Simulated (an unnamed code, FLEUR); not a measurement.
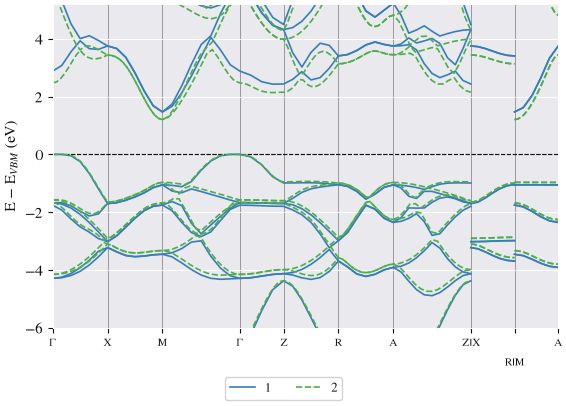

Band structures of PbO, space group P4/nmm (No. 129), 4 atoms in the cell (a = 3.990 Å, c = 5.010 Å (tetragonal axes)), by two methods on the same cell. Each is counted from its own valence-band top.

> Which curve is which? The methods: r2SCAN (FLEUR), RPBE (unnamed code).

1 is r2SCAN (FLEUR); 2 is RPBE (unnamed code). r2SCAN (FLEUR) gives a gap of 1.47 eV along the path and RPBE (unnamed code) gives a gap of 1.20 eV along the path.

Settings. r2SCAN (FLEUR): all-electron, no spin polarisation, no spin-orbit coupling, 7×7×6 k mesh, Fermi-Dirac smearing of 0.05 eV (FLEUR). RPBE (unnamed code): unnamed-code PAW, no spin polarisation, no spin-orbit coupling, 7×7×6 k mesh, 420 eV cutoff, Fermi-Dirac smearing of 0.05 eV (unnamed code).

The two runs differ in program as well. Spin-orbit coupling is left out, which matters for Pb. RPBE (unnamed code): the PAW data sets were made with another functional. r2SCAN (FLEUR): the meta-GGA is that of a development version, with a GGA for the radial functions and cores and without core tails.

Wall times with 4 atoms in the input: RPBE band structure in the unnamed code, 11 s on 2 threads of Arm Neoverse N1. Time covers all that its run computed. The hosts were shared with other jobs. The unnamed code was a development build.
